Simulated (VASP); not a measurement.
# Run report: Al$_{2}$O$_{3}$, band-structure run (part 2 of 2)

Continued. System: Al$_{2}$O$_{3}$ (Pnnm, 10 atoms in the cell). Method: Kohn-Sham DFT of a periodic cell, LAK, VASP PAW PBE potentials, recommended, no spin polarisation (VASP 6.6.1); cutoff 520 eV, 6×3×9 k-mesh, fermi-dirac of 0.05 eV. The structure derives from a Materials Project entry.

Geometry of the input (Å; fractional positions):
```
4.6138  0.0000  0.0000
0.0000  9.5633  0.0000
0.0000  0.0000  3.1199
Al 0.9830  0.8246  0.0000
Al 0.0170  0.1754  0.0000
Al 0.4830  0.6754  0.5000
Al 0.5170  0.3246  0.5000
O  0.5000  0.5000  0.5000
O  0.1236  0.7530  0.5000
O  0.3764  0.2530  0.0000
O  0.6236  0.7470  0.0000
O  0.0000  0.0000  0.0000
O  0.8764  0.2470  0.5000
```

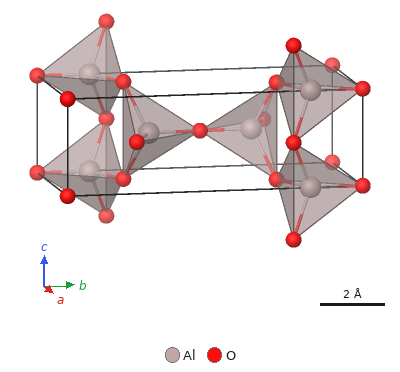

The structure as given in the input (polyhedral view of the cell of the calculation, seen slightly off an axis; polyhedra are completed across the faces of the cell).

Parts of OUTCAR, continued:
```
   k-points           NKPTS =     40   k-points in BZ     NKDIM =     40   number of bands    NBANDS=     30
   number of dos      NEDOS =    301   number of ions     NIONS =     10
   total plane-waves  NPLWV =  62208
   dimension x,y,z NGX =    36 NGY =   72 NGZ =   24
   dimension x,y,z NGXF=    72 NGYF=  144 NGZF=   48
   ions per type =               4   6
   NGX,Y,Z   is equivalent  to a cutoff of  12.97, 12.52, 12.79 a.u.
   NGXF,Y,Z  is equivalent  to a cutoff of  25.94, 25.03, 25.58 a.u.
 SYSTEM =  unknown system
   PREC   = accura    normal or accurate (medium, high low for compatibility)
   ISTART =      0    job   : 0-new  1-cont  2-samecut
   ICHARG =      2    charge: 1-file 2-atom 10-const
   ISPIN  =      1    spin polarized calculation?
   LNONCOLLINEAR =      F non collinear calculations
   LSORBIT =      F    spin-orbit coupling
   LASPH  =      T    aspherical Exc in radial PAW
   ENCUT  =  520.0 eV  38.22 Ry    6.18 a.u.   8.58 17.78  5.80*2*pi/ulx,y,z
   NELM   =    100;   NELMIN=  2; NELMDL= -5     # of ELM steps
   EDIFF  = 0.1E-06   stopping-criterion for ELM
   LREAL  =      F    real-space projection
   EDIFFG = 0.1E-05   stopping-criterion for IOM
   NSW    =      0    number of steps for IOM
   IBRION =     -1    ionic relax: 0-MD 1-quasi-New 2-CG
   NFREE  =      0    steps in history (QN), initial steepest desc. (CG)
   ISIF   =      2    stress and relaxation
   ISYM   =      2    0-nonsym 1-usesym 2-fastsym
   POTIM  = 0.5000    time-step for ionic-motion
   TEBEG  =    0.0;   TEEND  =   0.0 temperature during run
   PSTRESS=    0.0 pullay stress
   NELECT =      48.0000    total number of electrons
   NUPDOWN=      -1.0000    fix difference up-down
   EMIN   =  10.00;   EMAX   =-10.00  energy-range for DOS
   EFERMI =   0.00;   METHOD = LEGACY
   ISMEAR =    -1;   SIGMA  =   0.05  broadening in eV -4-tet -1-fermi 0-gaus
   EFERMI_NEDOS =   21; number of points for ismear=-14 and -15
   IALGO  =     38    algorithm
   IMIX   =      4    mixing-type and parameters
     AMIX     =   0.40;   BMIX     =  1.00
     AMIX_MAG =   1.60;   BMIX_MAG =  1.00
  volume/ion in A,a.u.               =      13.77        92.90
  Fermi-wavevector in a.u.,A,eV,Ry     =   1.152274  2.177482 18.064926  1.327735
  Thomas-Fermi vector in A             =   2.288926
   LORBIT       =      0    0 simple, 1 ext, 2 COOP (PROOUT), +10 PAW based schemes
   METAGGA = LAK    functional components
   LHFCALC =     F    Hartree Fock is set to
   AEXX    =    0.0000 exact exchange contribution
   IVDW    =     0    specifies the selected vdW correction
   LEPSILON=     F    determine dielectric tensor
   LRPA    =     F    only Hartree local field effects (RPA)
 non-spin polarized calculation
  energy-cutoff  :      520.00
  volume of cell :      137.66
 maximum number of plane-waves:      3737
 NGX is ok and might be reduce to    36
   NGX = 17   NGY = 35   NGZ = 11

 number of electron      48.0000028 magnetization

 Free energy of the ion-electron system (eV)
  ---------------------------------------------------
  ext. energy  EPLUGINS =         0.00000000
  ---------------------------------------------------
  free energy    TOTEN  =       -71.49508779 eV

  energy without entropy =      -71.49508779  energy(sigma->0) =      -71.49508779

 E-fermi :   2.6548     XC(G=0):  -9.2369     alpha+bet :-10.3964

 val. band max:        1.5123663179   @ k =   0.0000   0.0000   0.0000
 cond. band min:       5.5226010908   @ k =   0.0000   0.0000   0.0000
 fundamental gap:      4.0102347729
 Fermi energy:         2.6548027571

 k-point     1 :       0.0000    0.0000    0.0000
  band No.  band energies     occupation
      1     -18.9015      2.00000
      2     -18.8364      2.00000
      3     -17.6808      2.00000
      4     -17.6593      2.00000
      5     -16.3249      2.00000
      6     -16.2295      2.00000
      7      -5.2241      2.00000
      8      -4.7351      2.00000
      9      -3.1590      2.00000
     10      -2.8217      2.00000
     11      -2.8030      2.00000
     12      -2.7925      2.00000
     13      -2.1766      2.00000
     14      -1.8112      2.00000
     15      -1.8070      2.00000
     16      -1.5803      2.00000
     17      -1.5671      2.00000
     18      -0.7752      2.00000
     19      -0.1385      2.00000
     20       0.1724      2.00000
     21       0.4628      2.00000
     22       0.9825      2.00000
     23       1.4555      2.00000
     24       1.5124      2.00000
     25       5.5226      0.00000
     26       7.4757      0.00000
     27       7.9737      0.00000
     28       9.3598      0.00000
     29       9.4102      0.00000
     30      10.4216      0.00000

 k-point     2 :       0.1667    0.0000    0.0000
  band No.  band energies     occupation
      1     -18.8303      2.00000
      2     -18.7664      2.00000
      3     -17.7772      2.00000
      4     -17.7485      2.00000
      5     -16.3136      2.00000
      6     -16.2327      2.00000
      7      -5.0569      2.00000
      8      -4.5407      2.00000
      9      -3.0440      2.00000
     10      -2.9681      2.00000
     11      -2.7488      2.00000
     12      -2.7201      2.00000
     13      -2.1088      2.00000
     14      -2.1054      2.00000
     15      -1.6860      2.00000
     16      -1.6763      2.00000
     17      -1.6609      2.00000
     18      -0.7865      2.00000
     19      -0.4176      2.00000
     20      -0.0945      2.00000
     21       0.4657      2.00000
     22       0.9268      2.00000
     23       1.4617      2.00000
     24       1.5107      2.00000
     25       5.9461      0.00000
     26       7.7744      0.00000
     27       8.1451      0.00000
     28       9.4325      0.00000
     29       9.4850      0.00000
     30      10.5089      0.00000

 k-point     3 :       0.3333    0.0000    0.0000
  band No.  band energies     occupation
      1     -18.6297      2.00000
      2     -18.5695      2.00000
      3     -18.0258      2.00000
      4     -17.9839      2.00000
      5     -16.2881      2.00000
      6     -16.2432      2.00000
      7      -4.6070      2.00000
      8      -4.0084      2.00000
      9      -3.4102      2.00000
     10      -2.7182      2.00000
     11      -2.5936      2.00000
     12      -2.5434      2.00000
     13      -2.5164      2.00000
     14      -1.9270      2.00000
     15      -1.9072      2.00000
     16      -1.8924      2.00000
     17      -1.8278      2.00000
     18      -0.9437      2.00000
     19      -0.8129      2.00000
     20      -0.6086      2.00000
     21       0.5025      2.00000
     22       0.7779      2.00000
     23       1.4766      2.00000
     24       1.5046      2.00000
     25       6.9615      0.00000
     26       8.4039      0.00000
     27       8.4919      0.00000
     28       9.2559      0.00000
     29       9.7057      0.00000
     30      10.3940      0.00000

 k-point     4 :       0.5000    0.0000    0.0000
  band No.  band energies     occupation
      1     -18.3393      2.00000
      2     -18.3393      2.00000
      3     -18.2863      2.00000
      4     -18.2863      2.00000
      5     -16.2622      2.00000
      6     -16.2622      2.00000
      7      -4.0058      2.00000
      8      -4.0058      2.00000
      9      -3.2842      2.00000
     10      -3.2842      2.00000
     11      -2.2570      2.00000
     12      -2.2570      2.00000
     13      -2.2464      2.00000
     14      -2.2464      2.00000
     15      -2.2224      2.00000
     16      -2.2224      2.00000
     17      -1.4898      2.00000
     18      -1.4898      2.00000
     19      -0.8122      2.00000
     20      -0.8122      2.00000
     21       0.6118      2.00000
     22       0.6118      2.00000
     23       1.4928      2.00000
     24       1.4928      2.00000
     25       8.1072      0.00000
     26       8.1072      0.00000
     27       8.8869      0.00000
     28       8.8869      0.00000
     29       9.9877      0.00000
     30       9.9877      0.00000

 k-point     5 :       0.0000    0.3333    0.0000
  band No.  band energies     occupation
      1     -18.8858      2.00000
      2     -18.8533      2.00000
      3     -17.6749      2.00000
      4     -17.6642      2.00000
      5     -16.3010      2.00000
      6     -16.2534      2.00000
      7      -5.1121      2.00000
      8      -4.8683      2.00000
      9      -3.1233      2.00000
     10      -2.9834      2.00000
     11      -2.8145      2.00000
     12      -2.7999      2.00000
     13      -1.9481      2.00000
     14      -1.8425      2.00000
     15      -1.5962      2.00000
     16      -1.5770      2.00000
     17      -1.5704      2.00000
     18      -1.0443      2.00000
     19      -0.0921      2.00000
     20       0.0424      2.00000
     21       0.6442      2.00000
     22       0.8822      2.00000
     23       1.4697      2.00000
     24       1.4981      2.00000
     25       5.8667      0.00000
     26       6.7002      0.00000
     27       8.5662      0.00000
     28       9.1323      0.00000
     29       9.6730      0.00000
     30      10.2280      0.00000

 [... the levels of 18 k-points are left out ...]

 k-point    24 :       0.5000    0.3333    0.2222
  band No.  band energies     occupation
      1     -18.1929      2.00000
      2     -18.1929      2.00000
      3     -18.1577      2.00000
      4     -18.1577      2.00000
      5     -16.2049      2.00000
      6     -16.2049      2.00000
      7      -4.4350      2.00000
      8      -4.4350      2.00000
      9      -4.0584      2.00000
     10      -4.0584      2.00000
     11      -2.8465      2.00000
     12      -2.8465      2.00000
     13      -2.3302      2.00000
     14      -2.3302      2.00000
     15      -1.6912      2.00000
     16      -1.6912      2.00000
     17      -1.0077      2.00000
     18      -1.0077      2.00000
     19      -0.8267      2.00000
     20      -0.8267      2.00000
     21       0.6775      2.00000
     22       0.6775      2.00000
     23       0.9634      2.00000
     24       0.9634      2.00000
     25       8.8245      0.00000
     26       8.8245      0.00000
     27       9.4644      0.00000
     28       9.4644      0.00000
     29      10.7230      0.00000
     30      10.7230      0.00000

 [... further k-points ...]

------------------------ aborting loop because EDIFF is reached ----------------------------------------

  FORCE on cell =-STRESS in cart. coord.  units (eV):
  Direction    XX          YY          ZZ          XY          YZ          ZX
  --------------------------------------------------------------------------------------
  -------------------------------------------------------------------------------------
  Total       -1.3182834     -1.6226603     -5.8744116      0.0000000      0.0000000      0.0000000
  in kB      -15.3433633    -18.8859738    -68.3716627      0.0000000      0.0000000      0.0000000
  external PRESSURE =     -34.2003333 kB  Pullay stress =       0.0000000 kB

 VOLUME and BASIS-vectors are now :
 -----------------------------------------------------------------------------
  energy-cutoff  :      520.00
  volume of cell :      137.66
      direct lattice vectors                 reciprocal lattice vectors
     4.613777000  0.000000000  0.000000000     0.216742162  0.000000000  0.000000000
     0.000000000  9.563279000  0.000000000     0.000000000  0.104566645  0.000000000
     0.000000000  0.000000000  3.119862000     0.000000000  0.000000000  0.320526998

 POSITION                                       TOTAL-FORCE (eV/Angst)
 -----------------------------------------------------------------------------------
      4.53523      7.88562      0.00000        -0.112213     -0.070948      0.000000
      0.07855      1.67766      0.00000         0.112213      0.070948      0.000000
      2.22834      6.45930      1.55993        -0.112213      0.070948     -0.000000
      2.38544      3.10398      1.55993         0.112213     -0.070948      0.000000
      2.30689      4.78164      1.55993        -0.000000      0.000000      0.000000
      0.57042      7.20163      1.55993         0.225485      0.005259     -0.000000
      1.73646      2.41999      0.00000        -0.225485      0.005259      0.000000
      2.87731      7.14329      0.00000         0.225485     -0.005259     -0.000000
      0.00000      0.00000      0.00000        -0.000000      0.000000      0.000000
      4.04335      2.36165      1.55993        -0.225485     -0.005259      0.000000
 -----------------------------------------------------------------------------------
    total drift:                                0.000000     -0.000000     -0.000000

  FREE ENERGIE OF THE ION-ELECTRON SYSTEM (eV)
  ---------------------------------------------------
  free  energy   TOTEN  =       -71.4950877864 eV

  energy  without entropy=      -71.4950877864  energy(sigma->0) =      -71.49508779
```

CONTCAR:
```
Al2O3
   1.00000000000000
     4.6137769999999998    0.0000000000000000    0.0000000000000000
     0.0000000000000000    9.5632789999999996    0.0000000000000000
     0.0000000000000000    0.0000000000000000    3.1198619999999999
  Al              O
     4     6
Direct
     0.9829750000000033    0.8245730000000009    0.0000000000000000
     0.0170249999999967    0.1754269999999991    0.0000000000000000
     0.4829750000000033    0.6754269999999991    0.5000000000000000
     0.5170249999999967    0.3245730000000009    0.5000000000000000
     0.5000000000000000    0.5000000000000000    0.5000000000000000
     0.1236350000000002    0.7530500000000018    0.5000000000000000
     0.3763649999999998    0.2530500000000018    0.0000000000000000
     0.6236350000000002    0.7469499999999982    0.0000000000000000
     0.0000000000000000    0.0000000000000000    0.0000000000000000
     0.8763649999999998    0.2469499999999982    0.5000000000000000

  0.00000000E+00  0.00000000E+00  0.00000000E+00
  0.00000000E+00  0.00000000E+00  0.00000000E+00
  0.00000000E+00  0.00000000E+00  0.00000000E+00
  0.00000000E+00  0.00000000E+00  0.00000000E+00
  0.00000000E+00  0.00000000E+00  0.00000000E+00
  0.00000000E+00  0.00000000E+00  0.00000000E+00
  0.00000000E+00  0.00000000E+00  0.00000000E+00
  0.00000000E+00  0.00000000E+00  0.00000000E+00
  0.00000000E+00  0.00000000E+00  0.00000000E+00
  0.00000000E+00  0.00000000E+00  0.00000000E+00
```

Summary:

| quantity | value |
| --- | --- |
| outcome | converged |
| space group (tolerance 0.01 Å) | Pnnm (58) |
| electrons treated | 48 |
| free energy | −71.4951 eV |
| Fermi energy of the self-consistent step | 2.655 eV |
| gap on the k-point mesh | 4.01 eV |
| gap on the band path | 4.01 eV |
| pressure | −3.42 GPa |
| largest force (length of the vector) | 0.226 eV/Å |
| hardware | 1 thread of Intel Xeon (Sapphire Rapids), 360 GiB of memory available, shared host |
| wall time | 15 min |
| peak memory | 0.37 GiB |
